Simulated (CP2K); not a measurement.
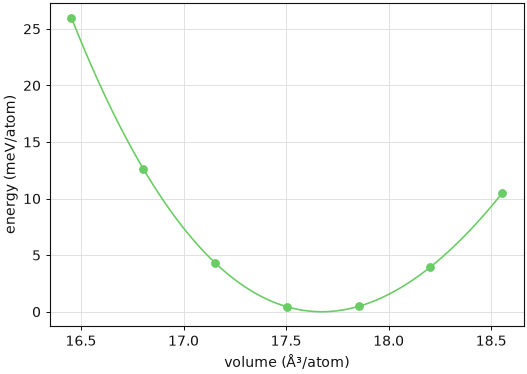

The figure shows the energy against volume.

Calculation (CP2K 2026.2): DFT in Gaussian orbitals with a plane-wave density, no spin polarisation; energies at scaled volumes of the given cell, shape and fractions fixed, counted from the fit's minimum, third-order Birch-Murnaghan fit. Level: PBEsol.

**For which of these solids was it computed?**
A. RbBr, Fm-3m (No. 225)
B. Ag₂O, Pn-3m (No. 224)
C. HgSe, F-43m (No. 216)

B, Ag₂O: energy from 0.45 meV/atom to 26.00 meV/atom, V0 17.67 Å³/atom, B0 85 GPa. The others give: HgSe, energy from 0.21 meV/atom to 67.33 meV/atom, V0 29.55 Å³/atom, B0 50.7 GPa; RbBr, energy from 0.02 meV/atom to 11.54 meV/atom, V0 40.91 Å³/atom, B0 13.7 GPa.

For HgSe, limits of the calculation: spin-orbit coupling left out, heavy elements.

Cost: 3 timed runs behind this (PBEsol equation of state; inputs of 2 to 6 atoms) took 3.7 to 12 min of wall time each, on 1 to 4 threads of various AMD EPYC and Arm Neoverse processors. The hosts were shared with other jobs.
